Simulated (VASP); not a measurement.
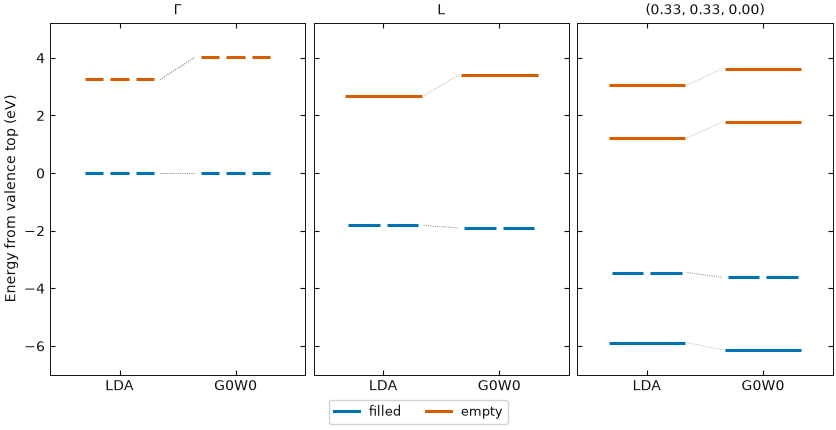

Levels at Γ, L and (0.33, 0.33, 0.00) in LDA and in G0W0, each set counted from its own valence top.

System: zincblende BAs, space group F-43m, 2 atoms in the primitive cell; cubic a = 4.777 Å. Starting point: LDA, VASP PAW LDA potentials, release 64 (As_GW, B_GW), no spin polarisation, no spin-orbit coupling, 6×6×6 k mesh, 500 eV cutoff, Gaussian smearing of 0.01 eV (VASP). Many-body step: G0W0 with cutoff of the response function 100 eV, frequency points 64, empty bands 91 and GW iterations 1.

Q: By how much does the gap open?

A: Over the k points that were corrected, the smallest gap goes from 1.22 eV in LDA (Γ to (0.33, 0.33, 0.00)) to 1.78 eV in G0W0 (Γ to (0.33, 0.33, 0.00)), a change of +0.56 eV (+45 %).

Q: Is the correction a rigid shift of the empty levels?

A: Counted from the valence top, the lowest empty level moves by +0.77 eV at Γ, +0.73 eV at L and +0.56 eV at (0.33, 0.33, 0.00); over the 16 points that were corrected the shifts run from +0.50 to +0.85 eV: a spread of 0.35 eV on a mean of 0.67 eV, so one scissor shift doesn't describe this level. The top filled level also moves against the valence top, by −0.22 eV at (−0.33, 0.50, 0.17).

Q: What are the quasiparticle weights at the band edges?

A: The quasiparticle weight (renormalisation factor) lies between 0.75 and 0.80 for the top filled and first empty levels.

```csv
k point,LDA direct gap (eV),G0W0 direct gap (eV)
Γ,3.25,4.02
L,4.50,5.31
"(0.33, 0.33, 0.00)",4.68,5.39
```

Bands, screening cutoff and mesh are small and nothing is extrapolated, so the quasiparticle values aren't converged. Spin-orbit coupling is left out, which matters for As.

Time and hardware: the VASP run behind this (2 atoms in its input) took 91 s of wall time on one MPI rank of Intel Xeon 6975P-C (Granite Rapids). The command was `mpirun -np 1 vasp_std > vasp.out`. The host was shared, so the time is rough.
